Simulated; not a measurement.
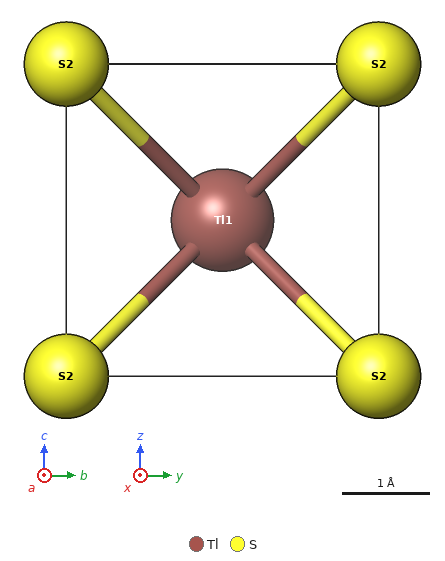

A scan of crystalline TlS (Pm-3m): the ratio of the cell's length along z to its lengths across, counted as 1 for the reference, is changed at fixed volume (a tetragonal or Bain path), with the atoms kept at their fractional coordinates. x, y and z are the Cartesian axes of the input. The picture shows the reference cell. The picture is a ball-and-stick view of the cell of the calculation, seen along the a axis.

Method: DFT PBE+D3(BJ), scalar-relativistic, plane waves, PAW. (plane-wave cutoff 420 eV; k-point mesh 14 × 14 × 14; occupations gaussian; smearing width 0.15 eV; no spin polarisation). Energies (free energies at the smearing named) are counted from the cell as listed in its source, which wasn't relaxed.

```
Tl S
1.0
     3.59564    0.00000    0.00000
     0.00000    3.59564    0.00000
     0.00000    0.00000    3.59564
Tl S
1 1
Direct
  0.50000 0.50000 0.50000
  0.00000 0.00000 0.00000
```

**Give the energy at each point (the relative ratio: 0.707, 0.780, 0.850, 0.920, 1.000, 1.200, 1.300, 1.414).**

```csv
axial ratio over its reference value,energy change (meV/atom)
0.707,107.0
0.780,73.6
0.850,44.0
0.920,13.5
1.000,0.0
1.200,95.6
1.300,147.8
1.414,176.6
```

Of the computed points the lowest is at the relative ratio 1.00, 0.0 meV/atom. At the ends of the scan the energy is 107.0 meV/atom (0.707) and 176.6 meV/atom (1.414). The unrelaxed reference is under a pressure of −1.9 GPa. The distortion takes the space group from Pm-3m to P4/mmm. At the relative ratio 1.414 the cell of the drawing goes a 3.596 → 3.204 Å, b 3.596 → 3.204 Å, c 3.596 → 4.530 Å.

Timing: 8 of the runs behind this (PBE+D3(BJ) single point; inputs of 2 atoms) took 3.1 to 7.3 s of wall time each (median 6.7 s), on one thread (processor not recorded). Launch command: `dft run input.yaml --threads 1 --pin off --max-ram 1228MiB --backend cpu --events-out ev --progress --plain --runs-dir out`. The program was a development build.
